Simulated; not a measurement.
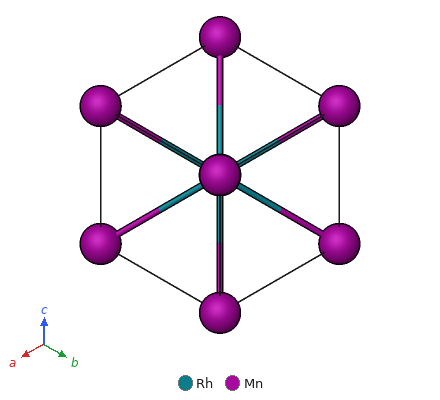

MnRh (Pm-3m, No. 221): the geometry given to an electronic-structure calculation, possibly off equilibrium.

```xyz
2
Lattice="3.0510 0.0000 0.0000 0.0000 3.0510 0.0000 0.0000 0.0000 3.0510" Properties=species:S:1:pos:R:3 pbc="T T T"
Rh    1.5255    1.5255    1.5255
Mn    0.0000    0.0000    0.0000
```

Question: What will a HAADF-like image along [111] show? The image is simulated as a sum over atoms of Z^1.7, blurred by a 1.30 Å probe (no channelling). The display is stretched by a gamma of 0.8; percentages refer to the linear signal. Shot noise was added.

Answer: The columns repeat on a hexagonal net with a repeat of 2.49 Å (plane group p6mm). All columns are alike (Rh + Mn). The shortest distance between visible columns is 2.49 Å in projection. Along the beam the structure repeats every 5.28 Å (by the cell; the image doesn't show it).

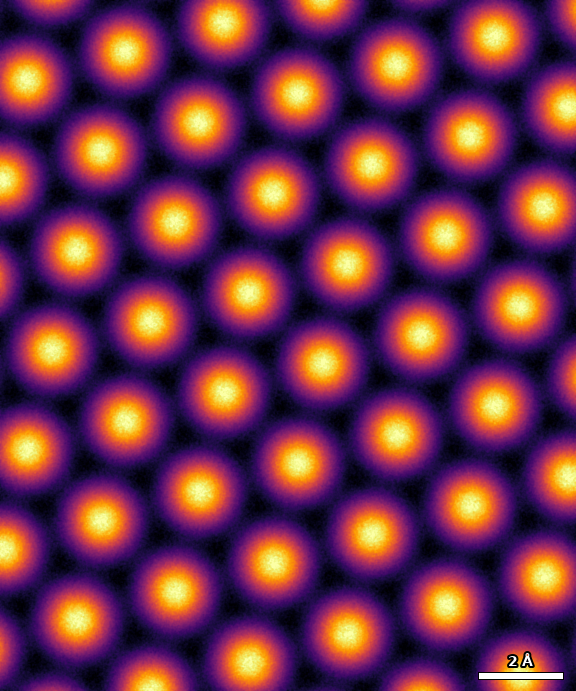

The simulated image.

Run time: the calculation behind this (2 atoms in its input) took 2.9 s of wall time on 2 threads of Intel Xeon Platinum 8488C (Sapphire Rapids), with a peak memory of 0.37 GiB. The host was shared, so the time is rough. The program was a development build.
